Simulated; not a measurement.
# W2N3: what the fields show

The calculation's input:

```
crystal:
  lattice:
    - [-1.4423307378, -2.4981901192, 0.0]
    - [1.4423307378, -2.4981901192, 0.0]
    - [0.0, 0.0, 15.8943955927]
  atoms:
    - { symbol: W, position: [0.3333333333, 0.3333333333, 0.1587098523] }
    - { symbol: W, position: [0.6666666667, 0.6666666667, 0.8412901477] }
    - { symbol: W, position: [0.6666666667, 0.6666666667, 0.6587098523] }
    - { symbol: W, position: [0.3333333333, 0.3333333333, 0.3412901477] }
    - { symbol: "N", position: [0.3333333333, 0.3333333333, 0.9111815229] }
    - { symbol: "N", position: [0.6666666667, 0.6666666667, 0.0888184771] }
    - { symbol: "N", position: [0.6666666667, 0.6666666667, 0.4111815229] }
    - { symbol: "N", position: [0.3333333333, 0.3333333333, 0.5888184771] }
    - { symbol: "N", position: [0.3333333333, 0.3333333333, 0.75] }
    - { symbol: "N", position: [0.6666666667, 0.6666666667, 0.25] }
basis:
  ecutwfc: 420
kpoints:
  mp_grid: { grid: [15, 15, 3] }
hamiltonian:
  xc: pbesol
scf:
  occupations: { method: gaussian, width: 0.15 }
output:
  forces: true
  stress: true
  eigenvalues: true
  write_density: true
  write_potential: true
  elf: true
  volumetric_format: npy
```

Run with:

```sh
dft run input.yaml --threads 2 --pin off --max-ram 5120MiB --backend cpu --events-out ev --progress --plain --runs-dir out
```

Below, planes, directions and counts refer to the conventional cell (a = 2.88 Å, b = 2.88 Å, c = 15.89 Å, α = 90.00°, β = 90.00°, γ = 120.00°).

Space group P6₃/mmc; a cell that goes back to a database of computed crystals (as listed there, or changed since), not necessarily the ambient phase.

The calculation used DFT PBEsol, scalar-relativistic, plane waves, PAW.

In a PAW calculation such maps are meaningful between the atoms, not at the nuclei.

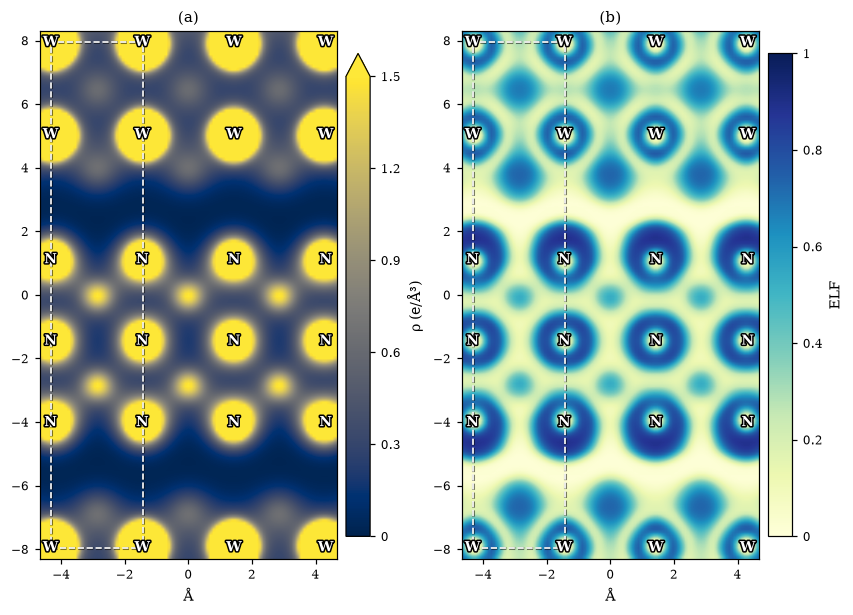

Figure 1. (a) valence charge density (pseudo); (b) electron localisation function on the (100) plane of the conventional cell.

Question: Describe what can be read from this map.

Answer: The section cuts through W and N sites.
Atoms just off the plane (W, 0.8 Å away and N, 0.8 Å away) can leave unmarked features too.
W–W (2.88 Å): ρ at the midpoint is about 0.36 e/Å³; the ELF is about 0.30 at the midpoint; no shared electron pair shows on this line.
Between the atoms the lowest density in this plane is 0.02 e/Å³.
The features right at W lie inside the PAW spheres, where the map follows smoothed inner orbitals and isn't to be read closely.

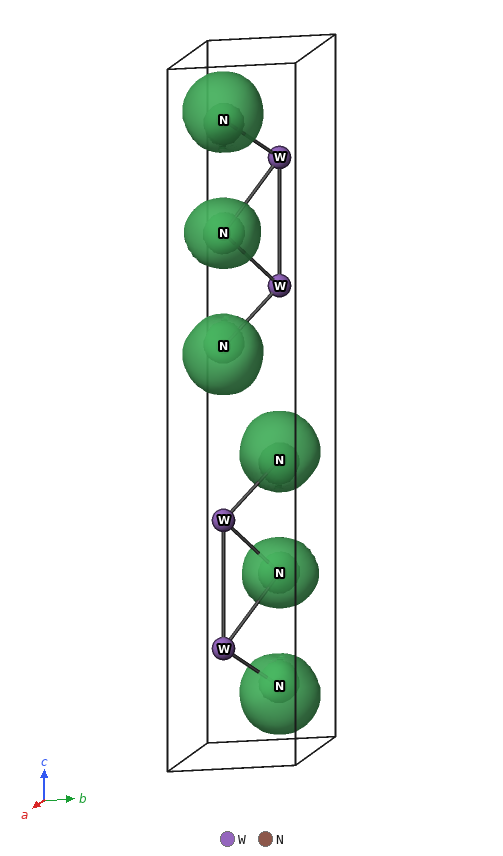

Figure 2. Isosurface of the electron localisation function at 0.7 (green), seen slightly off an axis. Core shells and regions of very low density are left out. Sticks mark near contacts.

Question: Where are the electrons localised?

Answer: The surface consists of six regions wrapped around N (the valence shell of each), counted in one cell of 10 atoms. Regions shared between cells count once.


W–N (2.00 Å): the ELF peaks at about 0.80 in the valence shell of N, 0.6 Å from its nucleus, and is about 0.35 at the midpoint.

Question: Metal or insulator at this level of theory?

Answer: It has no gap at the Fermi level in this calculation; for some compounds with open d or f shells that is a failure of the functional, or of the magnetic order tried, and not a property.

A run of the PBEsol single point behind this (10 atoms in its input) took 9.6 s on 2 threads of Intel Xeon at 2.8 GHz (Skylake/Cascade Lake), with a peak memory of 0.6 GiB. The host was shared, and the program was a development build.
